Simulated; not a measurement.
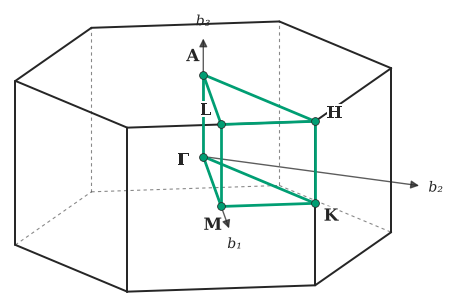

Crystal: AlGaAs2, coordinates from a relaxation with DFT PBE, scalar-relativistic, plane waves, PAW. The first Brillouin zone and its special points. All values are computed from the atomic coordinates in the standard setting (tolerance 0.002 Å).

Space group No. 156, P3m1; a = 4.046 Å, b = 4.046 Å, c = 6.658 Å, α = 90.00°, β = 90.00°, γ = 120.00°.

Labels and path follow the convention of Hinuma et al. (2017), as computed by seekpath; the arrows show the directions of the reciprocal primitive vectors b₁, b₂, b₃, in which coordinates are given; lengths include the factor 2π.

Question: List the special points with their coordinates and distances from Γ.

Answer:
```tsv
point	k₁	k₂	k₃	length of k (1/Å)
Γ	0	0	0	0.000
A	0	0	1/2	0.472
K	1/3	1/3	0	1.035
H	1/3	1/3	1/2	1.138
M	1/2	0	0	0.897
L	1/2	0	1/2	1.013
```

Question: What is the zone's volume?

Answer: (2π)³ over the primitive cell's volume of 94.40 Å³: 2.63 Å⁻³.

Time and hardware: the PBE cell relaxation behind this (8 atoms in its input) took 5.8 min on one thread of Intel Xeon Platinum 8488C (Sapphire Rapids), with a peak memory of 1.1 GiB. The host was shared with other jobs. The program was a development build.
